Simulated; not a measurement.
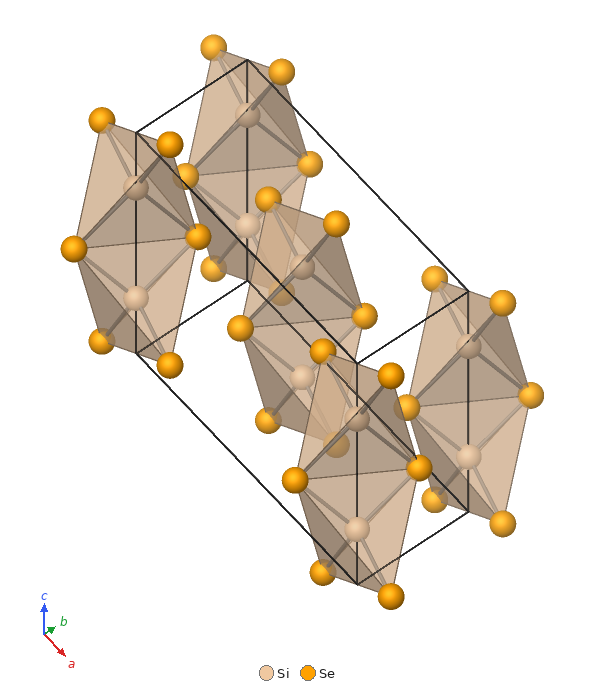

Polyhedral drawing of the structure, looking slightly off an axis. The parallelepiped is the conventional unit cell. Some atoms of the next cells are drawn as well.

SiSe₂, space group C2/c (No. 15), a = 8.229 Å, b = 9.595 Å, c = 5.785 Å, α = 90.00°, β = 133.75°, γ = 90.00°. Provenance: a structure listed in the Materials Project. The cell was then strained or its atoms displaced on purpose. A calculation with the program used it as input.

This one geometry was computed with an electronic-structure code (DFT, plane waves, PAW) at three levels of theory: HSE06, r2SCAN and PBE.

Which level gives the highest pressure at this volume, and what does that say about its equilibrium volume?

Highest: PBE (2.8 GPa), which points to the largest equilibrium volume. Lowest, with the smallest volume: HSE06 (1.1 GPa) and r2SCAN (1.1 GPa). Levels within 0.5 GPa of each other can't be told apart.

How does the band gap change with the level of theory?

PBE: a gap of 1.65 eV, indirect; r2SCAN: a gap of 2.01 eV, indirect; HSE06: a gap of 2.58 eV, indirect.

Collect the results in a table.

| level | cutoff (eV) | k-mesh of the run's cell | gap (eV) | pressure (GPa) |
| --- | --- | --- | --- | --- |
| HSE06 | 420 | 4×4×4 | 2.58 | 1.1 |
| r2SCAN | 500 | 6×6×6 | 2.01 | 1.1 |
| PBE | 420 | 6×6×6 | 1.65 | 2.8 |

Gaps are taken on the k-mesh, the band path or extra points of each run.

Wall time of the runs with 6 atoms in the input: PBE single point, 4.2 s; r2SCAN single point, 8.9 s; HSE06 single point, 1.8 min. They ran on 4 threads of Intel Xeon 6975P-C (Granite Rapids). Launch command: `dft run input.yaml --threads 4 --pin off --max-ram 4608MiB --backend cpu --events-out ev --progress --plain --runs-dir out`. The times give a sense of scale, and aren't a controlled comparison. The hosts were shared, and the program was a development build.
